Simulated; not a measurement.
Consider CoO.

```cif
data_structure
_symmetry_space_group_name_H-M 'P 1'
_symmetry_Int_Tables_number 1
_cell_length_a 2.9649
_cell_length_b 2.9649
_cell_length_c 4.1431
_cell_angle_alpha 90.000
_cell_angle_beta 90.000
_cell_angle_gamma 90.000
_cell_volume 36.42
loop_
_atom_site_label
_atom_site_type_symbol
_atom_site_fract_x
_atom_site_fract_y
_atom_site_fract_z
_atom_site_occupancy
Co1 Co 0.00000 0.00000 0.00000 1
Co2 Co 0.50000 0.50000 0.50000 1
O1 O 0.00000 0.00000 0.50000 1
O2 O 0.50000 0.50000 0.00000 1
```

Space group I4/mmm; computed pressure about −12 GPa in this cell; spin-polarised.

Method: DFT, LDA, PAW with the program's default frozen-core files, scalar-relativistic.

**What can the converged valence pseudo-density, electron localisation function and spin density tell about the bonding?**

Co–O (2.07 Å): ρ at the midpoint is about 0.49 e/Å³; the ELF peaks at about 0.80 in the valence shell of O, 0.6 Å from its nucleus, and is about 0.15 at the midpoint (no shared electron pair shows on this line).
The spin density sits on Co: +2.2 μB (×2) in one cell of 4 atoms, with smaller moments on O (up to +0.27 μB): parallel moments, as they must be, since the calculation's own cell holds one magnetic site. The cell of the calculation (2 atoms) carries 2.6 μB of net spin moment.

**Does the calculation make it a metal, or give it a gap?**

It has no gap at the Fermi level in this calculation; for some compounds with open d or f shells that is a failure of the functional, or of the magnetic order tried, and not a property.

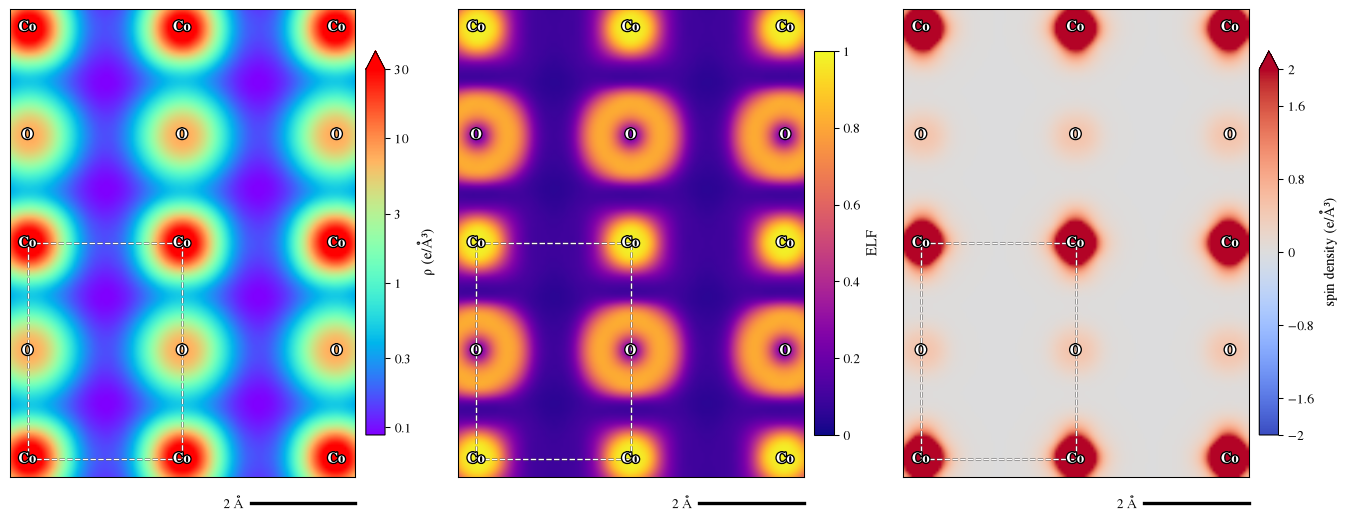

Computed valence pseudo-density, electron localisation function and spin density on the (100) plane of the conventional cell, in this order. 

Core electrons are frozen (PAW), and the valence fields are smoothed inside the atomic spheres.

Cost: the run behind this (2 atoms in its input) took 35 s of wall time on one thread of Intel Xeon Platinum 8488C (Sapphire Rapids), with a peak memory of 0.68 GiB. Command: `dft run input.yaml --threads 1 --pin off --max-ram 3072MiB --backend cpu --events-out ev --progress --plain --runs-dir out`. The host was shared, and the program was a development build.
